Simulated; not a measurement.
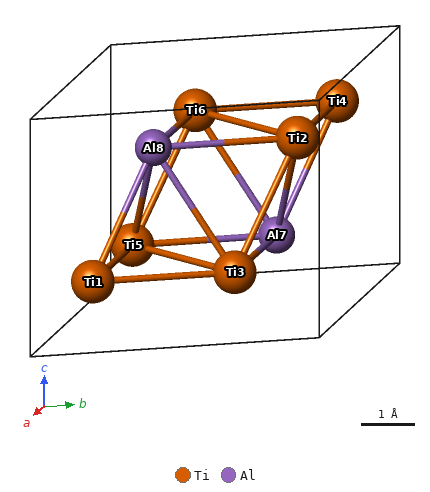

**Figure 1.** The structure (ball-and-stick view of the cell of the calculation, seen slightly off an axis; atoms are numbered from 1 in the order of the input). An atom can appear more than once, as a periodic image. Near neighbours in the periodic cell (some may lie outside the picture): Ti has 4 Al at 2.84 to 2.85 Å and 8 Ti at 2.79 to 2.90 Å; Al has 12 Ti at 2.84 to 2.85 Å.

## Ti3Al: a failed or faulty run and its cure

System: Ti3Al (P6₃/mmc, 8 atoms in the cell).
Method of the first run: DFT, PBEsol, plane waves, PAW, no spin polarisation.

The structure derives from an entry of the Crystallography Open Database. Some settings of this run were made unusual or wrong on purpose. Text and figures count atoms from 1; the logs count them from 0 in places.

### Input, the first run
```yaml
crystal:
  lattice:
    - [5.6877954778, 0.0, 0.0]
    - [-2.8438977389, 4.9257753753, 0.0]
    - [0.0, 0.0, 4.6883571849]
  atoms:
    - { symbol: Ti, position: [0.8303111834, 0.1696888166, 0.25] }
    - { symbol: Ti, position: [0.6606223668, 0.8303111834, 0.75] }
    - { symbol: Ti, position: [0.8303111834, 0.6606223668, 0.25] }
    - { symbol: Ti, position: [0.1696888166, 0.8303111834, 0.75] }
    - { symbol: Ti, position: [0.3393776332, 0.1696888166, 0.25] }
    - { symbol: Ti, position: [0.1696888166, 0.3393776332, 0.75] }
    - { symbol: Al, position: [0.3333333333, 0.6666666667, 0.25] }
    - { symbol: Al, position: [0.6666666667, 0.3333333333, 0.75] }
basis:
  ecutwfc: 420
kpoints:
  mp_grid: { grid: [1, 1, 1] }
hamiltonian:
  xc: pbesol
scf:
  occupations: { method: gaussian, width: 0.15 }
  max_iter: 80
output:
  forces: true
  eigenvalues: true
  stress: true
```

Command:
```bash
dft run input.yaml --threads 2 --pin off --max-ram 5120MiB --backend cpu --events-out ev --progress --plain --runs-dir out
```

Hardware: 2 threads of AMD EPYC (Zen 5), 32 GiB of memory available, shared host.

### Output, shortened to warnings, some set-up lines, iterations and results (the first run)
```
Basis set: ecut = 420 eV, 2631 PW (Γ), exchange–correlation on 80×80×64 points (8 copies of the dense FFT grid, shifted against one another)
Symmetry: 24 space group operations
k-points: 1
Initial density: superposition of atomic densities (neutral atoms: chi_scale 0, normalization atom), corrected by the library's trained network
[...]
SCF iter   1: F=—  HF=-15897.523626 eV  |F-HF|=—  |Δ(HF+E_count)|=         —  Δρ=2.75e-2  dr2=9.87e-1  ethr=1.77e-3  ⟨swp⟩=9.0  Hψ=185  notcnv=0
SCF iter   2: F=—  HF=-15897.305735 eV  |F-HF|=—  |Δ(HF+E_count)|=   2.18e-1  Δρ=1.26e-2  dr2=2.03e-1  ethr=1.27e-3  ⟨swp⟩=2.0  Hψ=75  notcnv=0  defer=2
SCF iter   3: F=—  HF=-15897.260057 eV  |F-HF|=—  |Δ(HF+E_count)|=   4.57e-2  Δρ=4.21e-3  dr2=2.38e-2  ethr=2.60e-4  ⟨swp⟩=2.0  Hψ=58  notcnv=0  defer=2
SCF iter   4: F=—  HF=-15897.254490 eV  |F-HF|=—  |Δ(HF+E_count)|=   5.57e-3  Δρ=6.28e-4  dr2=6.20e-4  ethr=3.06e-5  ⟨swp⟩=2.0  Hψ=53  notcnv=0
SCF iter   5: F=—  HF=-15897.254336 eV  |F-HF|=—  |Δ(HF+E_count)|=   1.54e-4  Δρ=1.32e-4  dr2=2.45e-5  ethr=7.95e-7  ⟨swp⟩=2.0  Hψ=60  notcnv=0
SCF iter   6: F=—  HF=-15897.254247 eV  |F-HF|=—  |Δ(HF+E_count)|=   8.87e-5  Δρ=3.97e-5  dr2=1.79e-6  ethr=3.14e-8  ⟨swp⟩=2.0  Hψ=79  notcnv=0
SCF iter   7: F=—  HF=-15897.254246 eV  |F-HF|=—  |Δ(HF+E_count)|=   6.74e-7  Δρ=9.38e-6  dr2=1.09e-7  ethr=2.30e-9  ⟨swp⟩=2.0  Hψ=77  notcnv=0
SCF iter   8: F=-15897.254246 eV  HF=-15897.254246 eV  |F-HF|=6.38e-9  |Δ(HF+E_count)|=   3.42e-8  Δρ=2.23e-6  dr2=9.47e-9  ethr=1.28e-10  ⟨swp⟩=5.0  Hψ=154  notcnv=0
SCF 1 converged in 8 iterations: F = -15897.254246 eV  dr2 = 9.47e-9
SCF converged after 8 iterations
Free energy (F): -15897.254246 eV
Harris-Foulkes:  -15897.254246 eV  (|F-HF|=6.38e-9)
Internal energy: -15897.190176 eV  (E = F + TS)
E sigma→0 (E₀):  -15897.222211 eV
Entropy (-TS):   -0.064070 eV (-8.009 meV/atom)
Fermi energy:    11.975048 eV
--- Per-component energies (eV) ---
  E_band       = -973.686466
  E_kinetic    = 1679.203803
  E_local      = -5544.699323  (includes V_loc(G=0)·N_el)
  E_nonlocal   = 72.545327
  E_hartree    = 2318.663128
  E_xc         = -661.155206
  E_vxc        = -790.188072  (∫ρ·V_xc dr)
  E_paw        = -7042.754243  (= ΣΔE_a)
  E_vpaw       = -1027.874242  (= ΣTr[D̂ρ^β])
  E_aug_tail   = 0.000650  (compensation charges beyond the density's cutoff)
  E_ewald      = -6719.868895
  E_core_change = 0.874584  (= ΣΔE_core)
  E_smearing   = -0.064070  (= −TS)
  E_closure    = -0.000000  (closes the sum)
  Σ components = -15897.254246   (vs F -15897.254246, Δ=0.00e0)
--- Forces (eV/Å), atoms counted from 1 ---
  atom   1  Ti    -1.25510712     0.72463643     0.00000000
  atom   2  Ti    -1.25510712    -0.72463643     0.00000000
  atom   3  Ti     0.00000000    -1.44927287    -0.00000000
  atom   4  Ti     1.25510712    -0.72463643    -0.00000000
  atom   5  Ti     1.25510712     0.72463643    -0.00000000
  atom   6  Ti    -0.00000000     1.44927287     0.00000000
  atom   7  Al     0.00000000    -0.00000000    -0.00000000
  atom   8  Al    -0.00000000     0.00000000     0.00000000
  max |Σ_I F_I| component: 2.22e-16 eV/Å
--- Stress (GPa, compression-positive) ---
      -11.571102       0.000000       0.000000
        0.000000     -11.571102      -0.000000
        0.000000      -0.000000      -8.661134
  P = ⅓ Tr σ = -10.6011 GPa (-106.011 kbar)
```

Q: Diagnose this run and give a change of the input that cures it.

A: A setting was made wrong on purpose: one k-point for a small cell (`kpoints.mp_grid.grid`). One point cannot sample the zone of a small cell. The program still converged, but the numbers can't be taken as results for the intended system. So coarse a mesh can miss the band edges, so the true gap of this method can be much smaller, or zero.

A run of the same system that converges differs from this input as follows (lines with − go, lines with + come):
```diff
-  mp_grid: { grid: [1, 1, 1] }
+  mp_grid: { grid: [12, 12, 10] }
-  max_iter: 80
```

### Output, shortened to warnings, some set-up lines, iterations and results (the second run)
```
Basis set: ecut = 420 eV, 2631 PW (Γ), exchange–correlation on 80×80×64 points (8 copies of the dense FFT grid, shifted against one another)
Symmetry: 24 space group operations
k-points: 114 of 1440
Initial density: superposition of atomic densities (neutral atoms: chi_scale 0, normalization atom), corrected by the library's trained network
[...]
SCF iter   1: F=—  HF=-15894.772597 eV  |F-HF|=—  |Δ(HF+E_count)|=         —  Δρ=6.52e-3  dr2=3.60e-2  ethr=1.77e-3  ⟨swp⟩=6.6  Hψ=21601  notcnv=0
SCF iter   2: F=—  HF=-15894.762046 eV  |F-HF|=—  |Δ(HF+E_count)|=   1.06e-2  Δρ=3.17e-3  dr2=9.40e-3  ethr=4.61e-5  ⟨swp⟩=2.9  Hψ=10293  notcnv=0
SCF iter   3: F=—  HF=-15894.759659 eV  |F-HF|=—  |Δ(HF+E_count)|=   2.39e-3  Δρ=6.93e-4  dr2=8.52e-4  ethr=1.21e-5  ⟨swp⟩=2.6  Hψ=8292  notcnv=0
SCF iter   4: F=—  HF=-15894.759467 eV  |F-HF|=—  |Δ(HF+E_count)|=   1.93e-4  Δρ=1.78e-4  dr2=5.27e-5  ethr=1.09e-6  ⟨swp⟩=2.0  Hψ=6675  notcnv=0
SCF iter   5: F=—  HF=-15894.759401 eV  |F-HF|=—  |Δ(HF+E_count)|=   6.61e-5  Δρ=3.61e-5  dr2=1.39e-6  ethr=6.76e-8  ⟨swp⟩=2.0  Hψ=7024  notcnv=0
SCF iter   6: F=—  HF=-15894.759400 eV  |F-HF|=—  |Δ(HF+E_count)|=   4.91e-7  Δρ=1.00e-5  dr2=1.15e-7  ethr=1.78e-9  ⟨swp⟩=3.0  Hψ=10779  notcnv=0
SCF iter   7: F=-15894.759400 eV  HF=-15894.759400 eV  |F-HF|=2.94e-9  |Δ(HF+E_count)|=   5.08e-8  Δρ=2.05e-6  dr2=4.04e-9  ethr=1.28e-10  ⟨swp⟩=9.0  Hψ=18649  notcnv=0
SCF 1 converged in 7 iterations: F = -15894.759400 eV  dr2 = 4.04e-9
SCF converged after 7 iterations
Free energy (F): -15894.759400 eV
Harris-Foulkes:  -15894.759400 eV  (|F-HF|=2.94e-9)
Internal energy: -15894.701186 eV  (E = F + TS)
E sigma→0 (E₀):  -15894.730293 eV
Entropy (-TS):   -0.058214 eV (-7.277 meV/atom)
Fermi energy:    12.270753 eV
--- Per-component energies (eV) ---
  E_band       = -954.150969
  E_kinetic    = 1684.545301
  E_local      = -5569.070213  (includes V_loc(G=0)·N_el)
  E_nonlocal   = 78.999749
  E_hartree    = 2336.776362
  E_xc         = -660.941432
  E_vxc        = -789.854869  (∫ρ·V_xc dr)
  E_paw        = -7046.017292  (= ΣΔE_a)
  E_vpaw       = -1032.324046  (= ΣTr[D̂ρ^β])
  E_aug_tail   = 0.000650  (compensation charges beyond the density's cutoff)
  E_ewald      = -6719.868895
  E_core_change = 0.874584  (= ΣΔE_core)
  E_smearing   = -0.058214  (= −TS)
  E_closure    = -0.000000  (closes the sum)
  Σ components = -15894.759400   (vs F -15894.759400, Δ=0.00e0)
--- Forces (eV/Å), atoms counted from 1 ---
  atom   1  Ti     0.00294323    -0.00169927     0.00000000
  atom   2  Ti     0.00294323     0.00169927    -0.00000000
  atom   3  Ti     0.00000000     0.00339855    -0.00000000
  atom   4  Ti    -0.00294323     0.00169927    -0.00000000
  atom   5  Ti    -0.00294323    -0.00169927     0.00000000
  atom   6  Ti    -0.00000000    -0.00339855     0.00000000
  atom   7  Al    -0.00000000    -0.00000000    -0.00000000
  atom   8  Al     0.00000000     0.00000000     0.00000000
  max |Σ_I F_I| component: 6.65e-18 eV/Å
--- Stress (GPa, compression-positive) ---
       -1.108293      -0.000000       0.000000
       -0.000000      -1.108293       0.000000
        0.000000       0.000000      -4.058775
  P = ⅓ Tr σ = -2.0918 GPa (-20.918 kbar)
```

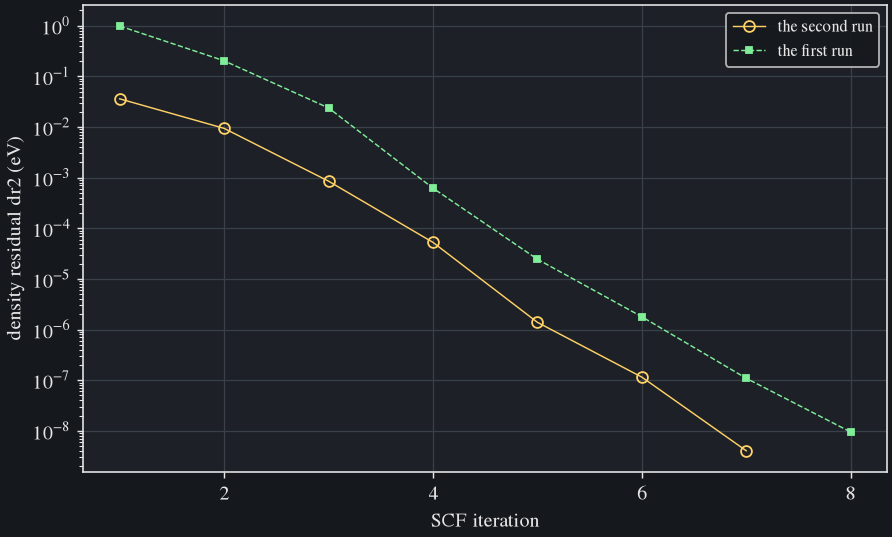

**Figure 2.** Convergence of the two runs: density residual dr2 against the SCF iteration. The second run takes 7 iterations in all, and the first run takes 8.

### The two runs side by side

| quantity | the first run | the second run |
| --- | --- | --- |
| outcome | converged | converged |
| free energy per atom (eV) | −1987.1568 | −1986.8449 |
| energy per atom, smearing taken to zero (eV) | −1987.1528 | −1986.8413 |
| gap on the mesh (eV) | 0.30 | 0.00 |
| pressure (GPa) | −10.60 | −2.09 |
| largest force (eV/Å) | 1.449 | 0.003 |
| SCF iterations | 8 | 7 |
| irreducible k-points | 1 | 114 |
| plane waves at Γ | 2631 | 2631 |

The free energy of the second run is 311.9 meV per atom higher, which comes mainly from the change of mesh; a solver setting shouldn't move a converged energy. The gap of 0.30 eV on the mesh closes. Between meshes this is a matter of sampling: the true gap is no larger than the smaller value. The pressure goes from −10.60 to −2.09 GPa. The largest force goes from 1.449 to 0.003 eV/Å. The SCF takes 7 iterations against 8. The irreducible k-points go from 1 to 114.

Cost: of two timed runs behind this (inputs of 8 atoms), the shorter took 0.31 s of wall time and the longer 6.6 s, on 2 threads of AMD EPYC 9R45 (Zen 5). Of these: PBEsol single point, 6.6 s. The machines were shared, so the times are rough. The program was a development build.
